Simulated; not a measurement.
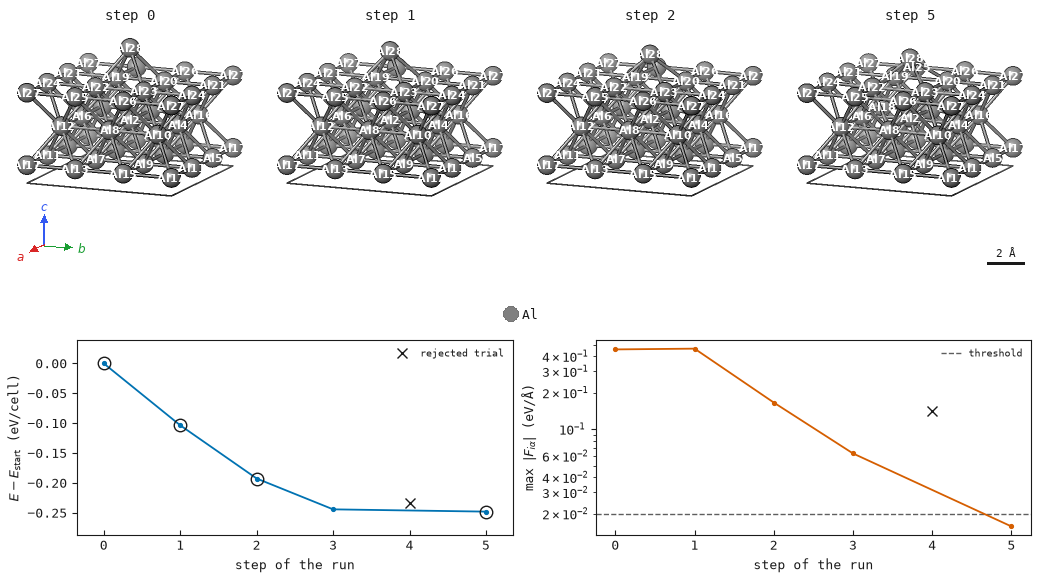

Frames of a constrained relaxation of a slab of composition Al (cut from the Fm-3m phase), marked on the history of the run. The picture is a ball-and-stick view of the cell of the calculation, outlined in the plane, without the vacuum (origin shifted), seen slightly off an axis.

Case: island of 1 atoms. 9 atoms are held fixed.

Method: DFT PBEsol, scalar-relativistic, plane waves, PAW. Settings: plane-wave cutoff 420 eV; k-point mesh 4 × 4 × 1; occupations gaussian; smearing width 0.1 eV; no spin polarisation; dipole correction; atoms relaxed in a fixed cell; force threshold 0.02 eV/Å; at most 45 steps.

> What happens along the run?

An Al atom moves most: 0.58 Å along the normal (−c). The cell doesn't change. Some distances before and after: Al–Al 2.839 → 3.104 Å, Al–Al 2.839 → 2.619 Å, Al–Al 2.839 → 2.710 Å, Al–Al 2.839 → 2.943 Å. Among the angles between lasting bonds that change: Al–Al–Al 90.0° → 113.9°, Al–Al–Al 60.0° → 72.7°. Over 4 accepted moves (5 points after the start) the energy falls by 0.248 eV per cell of the calculation. The largest force component left free by the constraints goes from 0.46 to 0.016 eV/Å. The line search rejected the trial step at point 4 of the run, counted from 0. Cost: 65 s on 4 threads of Intel(R) Xeon(R) Platinum 8488C (Sapphire Rapids), on a shared host, peak memory 2.1 GiB. From step 0 to 1: an Al atom moves most (0.17 Å), energy −0.103 eV per cell of the calculation. From step 1 to 2: an Al atom moves most (0.20 Å), energy −89.0 meV per cell of the calculation. From step 2 to 5: an Al atom moves most (0.22 Å), energy −55.4 meV per cell of the calculation.

| step | E − E(0), meV/atom | largest force component, eV/Å | note |
| --- | --- | --- | --- |
| 0 | 0.00 | 0.4555 |  |
| 1 | -3.69 | 0.4622 |  |
| 2 | -6.87 | 0.1657 |  |
| 3 | -8.72 | 0.0629 |  |
| 4 | -8.35 | 0.1418 | rejected |
| 5 | -8.85 | 0.0157 |  |
